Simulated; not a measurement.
Band-structure calculation, with input and output: La

- system: La (P6₃/mmc, 2 atoms in the cell)
- method: DFT, PBE, all-electron LAPW, scalar-relativistic, no spin polarisation

The structure derives from an entry of the Crystallography Open Database. Figures and captions count atoms from 1; the log counts them from 0 in places.

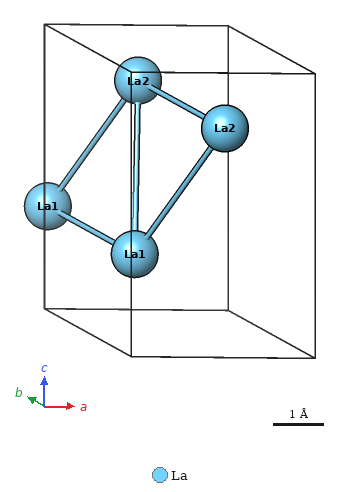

The input geometry (ball-and-stick view of the cell of the calculation, repeated 1 × 2 × 1, seen at an oblique angle; atoms are numbered from 1 in the order of the input).

Results in brief

| quantity | value |
| --- | --- |
| outcome | converged |
| space group (tolerance 0.01 Å) | P6₃/mmc (194) |
| electrons in bands | 54 |
| free energy | −462216.3638 eV |
| Fermi energy | 14.108 eV |
| pressure | 0.47 GPa |
| electronic character | metal |
| largest force (length of the vector) | under 0.001 eV/Å |
| hardware | 1 thread of Arm Neoverse V1, 24 GiB of memory available, shared host |
| wall time | 48 s |
| peak memory | 0.38 GiB |

Input
```yaml
crystal:
  lattice:
    - [3.7500020507, 0.0, 0.0]
    - [-1.8750010253, 3.2475970401, 0.0]
    - [0.0, 0.0, 6.07]
  atoms:
    - { symbol: La, position: [0.3333333333, 0.6666666667, 0.25] }
    - { symbol: La, position: [0.6666666667, 0.3333333333, 0.75] }
kpoints:
  mp_grid: { grid: [11, 11, 6] }
  band_path:
    path:
      - [0.0, 0.0, 0.0]
      - [0.5, 0.0, 0.0]
      - [0.3333333333, 0.3333333333, 0.0]
      - [0.0, 0.0, 0.0]
      - [0.0, 0.0, 0.5]
      - [0.5, 0.0, 0.5]
      - [0.3333333333, 0.3333333333, 0.5]
      - [0.0, 0.0, 0.5]
      - [0.5, 0.0, 0.5]
    npoints: 14
scf:
  occupations: { method: fermi_dirac, width: 0.05 }
hamiltonian:
  xc: pbe
  pseudopotentials: { kind: all_electron, lapw: { basis_error: 0.00025 } }
output:
  forces: true
  stress: true
  eigenvalues: true
  fatbands: true
  populations: true
  dos: { projected: true, de: 0.2, e_range: [-14, 8] }
```

Launched with:
```bash
dft run input.yaml --threads 1 --pin off --max-ram 2048MiB --backend cpu --events-out ev --progress --plain --runs-dir out
```

The program's output
```
La: projections on atomic orbitals take those of the free atom 1s2 2s2 2p6 3s2 3p6 3d10 4s2 4p6 4d10 4f0 5s2 5p6 5d1 6s2, of charge +0.00 (hamiltonian.pseudopotentials.projection_atoms)
LAPW: plane waves up to 6.064 Å⁻¹, error target 2.5e-4 eV per atom; small_component_spin mean_spin; La in spheres of 1.864 Å, 27 of its electrons in bands, Dirac shells [] (how accurate: hamiltonian.pseudopotentials.lapw.basis_error, Limitations)
Engine: dft, aarch64-unknown-linux-gnu
Pseudopotentials: kind: all_electron
Pseudopotential: La, LAPW, valence charge 27, lapw/all_electron/scalar/gaussian/La, Koelling and Harmon's equation, gaussian nucleus
Functional definition: PBE
  parameter kappa = 0.804
  parameter beta = 0.06672455060314922
  exchange = pbe_x(kappa = kappa, mu = beta*pi^2/3)
  correlation = pbe_c(beta = beta)
Crystal: 2 atoms, lattice volume = 73.923 Å³
Basis set: ecut = 140.10763278634374 eV, 287 PW (Γ), exchange–correlation at level 2
Bands: 33, of which v1, the nominal top of the filled ones, is band 27 counted from 1 (26 counted from 0)
Symmetry: 24 space group operations
Space group: P63/mmc (ITA 194), of the structure as read, at distance tolerance 4.2e-5 Å
k-points: 64 of 726
Non-local potential: La, projectors of the file, none
Initial density: superposition of atomic densities (chi_scale 0.1, normalization cell)
Initial wavefunctions: plane waves of lowest kinetic energy (no species holds an atomic orbital)
Functional: x = pbe(κ = 0.804, μ = 0.2195149727645171), c = pbe(β = 0.06672455060314922)
iter 1 solved again at ethr=4.27e-5 eV; its pass at ethr=1.00e-1 eV (dr2=2.31e-2 eV) is discarded
SCF iter   1: F=—  HF=-462216.367457 eV  |F-HF|=—  |Δ(HF+E_count)|=         —  Δρ=4.69e-3  dr2=2.30e-2  ethr=4.27e-5  ⟨swp⟩=7.2  Hψ=14749  notcnv=0
preconditioner: auto → Kerker (q_TF=auto, 2.589 Å⁻¹)  [metal: Δε(μ)=0.013 eV  Ē_g=12.458 eV  σ=0.050 eV  W_gap=0.07  n_scr=22 (ndim 8)  ℏωp=18.3 eV  f_vac=0.000  D(μ)=4.14/eV (n_scr^D=36)]
SCF iter   2: F=—  HF=-462216.363012 eV  |F-HF|=—  |Δ(HF+E_count)|=   4.45e-3  Δρ=3.28e-3  dr2=1.17e-2  ethr=4.25e-5  ⟨swp⟩=2.7  Hψ=7250  notcnv=0  defer=3
SCF iter   3: F=—  HF=-462216.363878 eV  |F-HF|=—  |Δ(HF+E_count)|=   8.67e-4  Δρ=1.60e-3  dr2=2.90e-3  ethr=2.17e-5  ⟨swp⟩=2.0  Hψ=6911  notcnv=0  defer=1
SCF iter   4: F=—  HF=-462216.363755 eV  |F-HF|=—  |Δ(HF+E_count)|=         —  Δρ=5.60e-4  dr2=3.90e-4  ethr=5.36e-6  ⟨swp⟩=2.4  Hψ=6950  notcnv=0
the basis was enlarged: its passes take 291.5 KiB over the memory plan, 1 of 1 planned eigensolver slots
iter 5 solved again at ethr=4.38e-8 eV; its pass at ethr=7.23e-7 eV (dr2=2.37e-5 eV) is discarded
SCF iter   5: F=—  HF=-462216.363765 eV  |F-HF|=—  |Δ(HF+E_count)|=   1.06e-5  Δρ=1.39e-4  dr2=2.37e-5  ethr=4.38e-8  ⟨swp⟩=2.0  Hψ=11286  notcnv=0
SCF iter   6: F=—  HF=-462216.363769 eV  |F-HF|=—  |Δ(HF+E_count)|=   3.64e-6  Δρ=6.27e-5  dr2=4.76e-6  ethr=4.38e-8  ⟨swp⟩=2.0  Hψ=6891  notcnv=0
SCF iter   7: F=—  HF=-462216.363770 eV  |F-HF|=—  |Δ(HF+E_count)|=   5.48e-7  Δρ=1.46e-5  dr2=3.18e-7  ethr=8.81e-9  ⟨swp⟩=2.0  Hψ=6891  notcnv=0
SCF iter   8: F=-462216.363770 eV  HF=-462216.363770 eV  |F-HF|=5.12e-9  |Δ(HF+E_count)|=   2.08e-8  Δρ=5.33e-6  dr2=2.78e-8  ethr=5.89e-10  ⟨swp⟩=2.0  Hψ=6891  notcnv=0
SCF 1 converged in 8 iterations: F = -462216.363770 eV  dr2 = 2.78e-8
```

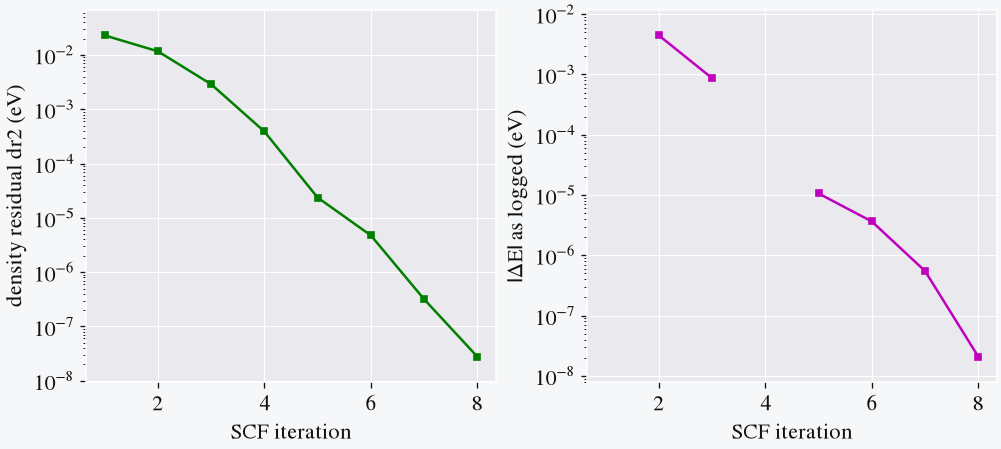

Convergence of the self-consistent field: density residual dr2 and size of the energy change against the SCF iteration. The residual falls at every step.

```
the search or the solves at the SCF's close seem to have found levels that the self-consistency loop had missed (the run counts 1). By its estimate they hold under 1e-12 electrons; where the run keeps them, the occupations were computed again with them
NSCF: frozen V_eff on 113 k-points
SCF converged after 8 iterations
Free energy (F): -462216.363770 eV
Harris-Foulkes:  -462216.363770 eV  (|F-HF|=5.12e-9)
Internal energy: -462216.329875 eV  (E = F + TS)
E sigma→0 (E₀):  -462216.346822 eV
Entropy (-TS):   -0.033895 eV (-16.947 meV/atom)
Fermi energy:    14.107954 eV
--- Per-component energies (eV) ---
  E_band       = -3831.747132
  E_kinetic    = 493657.176289
  E_xc         = -11100.646853
  E_electrostatic = -944772.859311  (all electrons and nuclei)
  E_smearing   = -0.033895  (= −TS)
  E_closure    = 0.000000  (closes the sum)
  E_atoms      = -462206.712841  (free atoms, spherical and without spin; not in F)
  Σ components = -462216.363770   (vs F -462216.363770, Δ=0.00e0)
  Basis errors (estimates in eV, not in F): energy 4.4e-5 per atom: plane waves 3.2e-5 (1.6e-5 summed), levels above the bands 4.4e-17, relativity 1.6e-8, radial functions 1.2e-5, core shells 1.2e-7; eigenvalues (radial functions only) 2.4e-7; not estimated: angular momenta, meshes, grids; target (lapw.basis_error) 2.5e-4; muffin-tin radii La 1.864 Å
--- Forces (eV/Å), atoms counted from 1 ---
  atom   1  La     0.00000000     0.00000000     0.00000000
  atom   2  La    -0.00000000    -0.00000000     0.00000000
  max |Σ_I F_I| component: 9.25e-18 eV/Å
--- Stress (GPa, compression-positive) ---
        0.538791       0.000000       0.000000
        0.000000       0.538791       0.000000
        0.000000       0.000000       0.336105
  P = ⅓ Tr σ = 0.4712 GPa (4.712 kbar)
--- Band table (eV; the first three rows and the last of 64) ---
  k-point 0: bands = ["-179.0531", "-179.0531", "-179.0503", "-179.0503", "-179.0503", "-179.0503", "-83.0341", "-83.0341", "-83.0340", "-83.0340", "-83.0310", "-83.0309", "-83.0308", "-83.0308", "-83.0308", "-83.0308", "-18.7326", "-18.5261", "-3.0994", "-1.8857", "-1.8857", "-1.6981", "-1.6981", "-1.6690", "10.9120", "12.3468", "15.1821", "15.4337", "15.4337", "15.6014", "15.6850", "15.7534", "15.7534"]
  k-point 1: bands = ["-179.0531", "-179.0531", "-179.0503", "-179.0503", "-179.0503", "-179.0503", "-83.0341", "-83.0341", "-83.0340", "-83.0340", "-83.0310", "-83.0309", "-83.0308", "-83.0308", "-83.0308", "-83.0308", "-18.7192", "-18.5404", "-3.0142", "-1.8734", "-1.8734", "-1.7783", "-1.7109", "-1.7109", "11.1243", "12.3912", "15.1184", "15.4224", "15.4224", "15.4577", "15.5066", "15.7118", "15.7118"]
  k-point 2: bands = ["-179.0531", "-179.0531", "-179.0503", "-179.0503", "-179.0503", "-179.0503", "-83.0341", "-83.0341", "-83.0340", "-83.0340", "-83.0310", "-83.0309", "-83.0308", "-83.0308", "-83.0308", "-83.0308", "-18.6822", "-18.5790", "-2.7750", "-2.0647", "-1.8396", "-1.8396", "-1.7457", "-1.7457", "11.6683", "12.4451", "14.8284", "15.0565", "15.4255", "15.4255", "15.4673", "15.6072", "15.6072"]
  k-point 63: bands = ["-179.0531", "-179.0531", "-179.0503", "-179.0503", "-179.0503", "-179.0503", "-83.0341", "-83.0341", "-83.0341", "-83.0341", "-83.0309", "-83.0309", "-83.0308", "-83.0308", "-83.0308", "-83.0308", "-18.4862", "-18.4862", "-2.8497", "-2.8497", "-2.4937", "-2.4937", "-1.9241", "-1.9241", "13.3306", "13.3306", "13.9886", "13.9886", "14.9783", "14.9783", "15.6328", "15.6328", "15.7992"]
--- Löwdin populations: 2 sites ---
  site symbol       q [e]
     0     La     56.9859
     1     La     56.9859
  spilling = 0.000247 (of n_electrons = 114.000000)
```

File dos.tsv
```
# E-E_F[eV]	g_bin_mean(E)[states/eV]	N(E)
# format = dft-dos/2
# fermi_ev = 14.107954
# fermi_mp_grid = 11 11 6
# fermi_mp_shift = 0 0 0
# tetrahedron_fermi_ev = 14.120749
# g_bin_mean(E): the states in a bin one row spacing wide, centred on E, divided by that spacing. States that the method places at a single energy (under output.dos.method: tetrahedron, those of a tetrahedron whose four corners have one energy) are counted whole in the row whose bin holds that energy (on the edge of two bins, in the lower row). The sum of g_bin_mean over a run of rows, times the row spacing, is the number of states from half a spacing under the first of them to half a spacing over the last (a plain sum, not the trapezoid rule).
-14.000000	0.000000e0	4.800000e1
-13.800000	0.000000e0	4.800000e1
-13.600000	0.000000e0	4.800000e1
-13.400000	0.000000e0	4.800000e1
-13.200000	0.000000e0	4.800000e1
-13.000000	0.000000e0	4.800000e1
-12.800000	0.000000e0	4.800000e1
-12.600000	0.000000e0	4.800000e1
-12.400000	0.000000e0	4.800000e1
-12.200000	0.000000e0	4.800000e1
-12.000000	0.000000e0	4.800000e1
-11.800000	0.000000e0	4.800000e1
-11.600000	0.000000e0	4.800000e1
-11.400000	0.000000e0	4.800000e1
-11.200000	0.000000e0	4.800000e1
-11.000000	0.000000e0	4.800000e1
-10.800000	0.000000e0	4.800000e1
-10.600000	0.000000e0	4.800000e1
-10.400000	0.000000e0	4.800000e1
-10.200000	0.000000e0	4.800000e1
-10.000000	0.000000e0	4.800000e1
-9.800000	0.000000e0	4.800000e1
-9.600000	0.000000e0	4.800000e1
-9.400000	0.000000e0	4.800000e1
-9.200000	0.000000e0	4.800000e1
-9.000000	0.000000e0	4.800000e1
-8.800000	0.000000e0	4.800000e1
-8.600000	0.000000e0	4.800000e1
-8.400000	0.000000e0	4.800000e1
-8.200000	0.000000e0	4.800000e1
-8.000000	0.000000e0	4.800000e1
-7.800000	0.000000e0	4.800000e1
-7.600000	0.000000e0	4.800000e1
-7.400000	0.000000e0	4.800000e1
-7.200000	0.000000e0	4.800000e1
-7.000000	0.000000e0	4.800000e1
-6.800000	0.000000e0	4.800000e1
-6.600000	0.000000e0	4.800000e1
-6.400000	0.000000e0	4.800000e1
-6.200000	0.000000e0	4.800000e1
-6.000000	0.000000e0	4.800000e1
-5.800000	0.000000e0	4.800000e1
-5.600000	0.000000e0	4.800000e1
-5.400000	0.000000e0	4.800000e1
-5.200000	0.000000e0	4.800000e1
-5.000000	0.000000e0	4.800000e1
-4.800000	0.000000e0	4.800000e1
-4.600000	0.000000e0	4.800000e1
-4.400000	0.000000e0	4.800000e1
-4.200000	0.000000e0	4.800000e1
-4.000000	0.000000e0	4.800000e1
-3.800000	0.000000e0	4.800000e1
-3.600000	0.000000e0	4.800000e1
-3.400000	0.000000e0	4.800000e1
-3.200000	2.391473e-3	4.800000e1
-3.000000	6.192062e-2	4.800407e1
-2.800000	1.224965e-1	4.802435e1
-2.600000	1.716542e-1	4.805305e1
-2.400000	2.278667e-1	4.809315e1
-2.200000	2.948392e-1	4.814478e1
-2.000000	3.811624e-1	4.821199e1
-1.800000	7.255886e-1	4.830019e1
-1.600000	2.662518e0	4.861127e1
-1.400000	3.401715e0	4.926219e1
-1.200000	4.418398e0	5.002876e1
-1.000000	3.547048e0	5.087066e1
-0.800000	2.719574e0	5.149793e1
-0.600000	1.897070e0	5.195249e1
-0.400000	3.814896e0	5.236650e1
-0.200000	3.567167e0	5.325749e1
0.000000	3.773978e0	5.395259e1
0.200000	4.843270e0	5.488027e1
0.400000	1.704658e0	5.552776e1
0.600000	2.451720e0	5.582302e1
0.800000	5.805042e0	5.675242e1
1.000000	4.781798e0	5.777176e1
1.200000	4.816185e0	5.876533e1
1.400000	6.728936e0	5.985013e1
1.600000	1.516654e1	6.194585e1
1.800000	1.191157e1	6.556072e1
2.000000	0.000000e0	6.600000e1
2.200000	0.000000e0	6.600000e1
2.400000	0.000000e0	6.600000e1
2.600000	0.000000e0	6.600000e1
2.800000	0.000000e0	6.600000e1
3.000000	0.000000e0	6.600000e1
3.200000	0.000000e0	6.600000e1
3.400000	0.000000e0	6.600000e1
3.600000	0.000000e0	6.600000e1
3.800000	0.000000e0	6.600000e1
4.000000	0.000000e0	6.600000e1
4.200000	0.000000e0	6.600000e1
4.400000	0.000000e0	6.600000e1
4.600000	0.000000e0	6.600000e1
4.800000	0.000000e0	6.600000e1
5.000000	0.000000e0	6.600000e1
5.200000	0.000000e0	6.600000e1
5.400000	0.000000e0	6.600000e1
5.600000	0.000000e0	6.600000e1
5.800000	0.000000e0	6.600000e1
6.000000	0.000000e0	6.600000e1
6.200000	0.000000e0	6.600000e1
6.400000	0.000000e0	6.600000e1
6.600000	0.000000e0	6.600000e1
6.800000	0.000000e0	6.600000e1
7.000000	0.000000e0	6.600000e1
7.200000	0.000000e0	6.600000e1
7.400000	0.000000e0	6.600000e1
7.600000	0.000000e0	6.600000e1
7.800000	0.000000e0	6.600000e1
8.000000	0.000000e0	6.600000e1
```

File populations.tsv
```
# site	symbol	l	j	q
# orbitals = lowdin
# n_electrons = 114.000000
# spilling = 0.000247
# projection_atom_La: 1s2 2s2 2p6 3s2 3p6 3d10 4s2 4p6 4d10 4f0 5s2 5p6 5d1 6s2
0	La	0_1S	-	1.999999
0	La	0_2S	-	1.999972
0	La	0_3S	-	1.999608
0	La	0_4S	-	1.995654
0	La	0_5S	-	1.935969
0	La	0_6S	-	0.633792
0	La	1_2P	-	6.000000
0	La	1_3P	-	5.999991
0	La	1_4P	-	5.999374
0	La	1_5P	-	5.893420
0	La	2_3D	-	10.000000
0	La	2_4D	-	9.999829
0	La	2_5D	-	2.406558
0	La	3_4F	-	0.121740
1	La	0_1S	-	1.999999
1	La	0_2S	-	1.999972
1	La	0_3S	-	1.999608
1	La	0_4S	-	1.995654
1	La	0_5S	-	1.935969
1	La	0_6S	-	0.633792
1	La	1_2P	-	6.000000
1	La	1_3P	-	5.999991
1	La	1_4P	-	5.999374
1	La	1_5P	-	5.893420
1	La	2_3D	-	10.000000
1	La	2_4D	-	9.999829
1	La	2_5D	-	2.406558
1	La	3_4F	-	0.121740
```

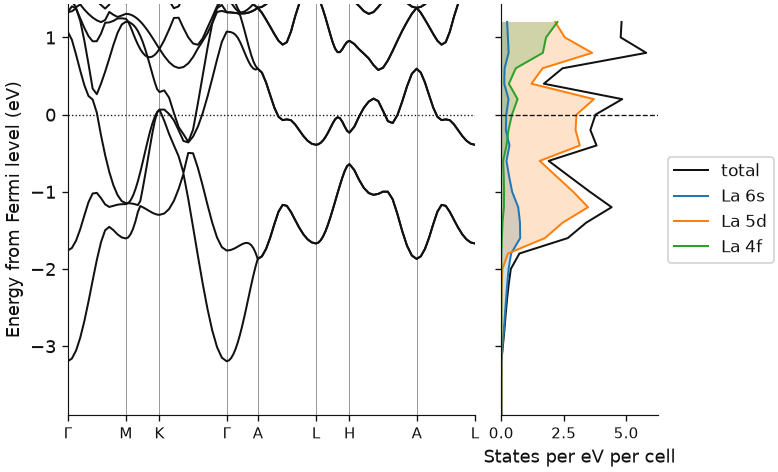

Band structure along Γ–M–K–Γ–A–L–H–A–L and density of states (projected on atomic shells), with energies from the Fermi level. Bands cross the Fermi level: a metal at this level of theory.
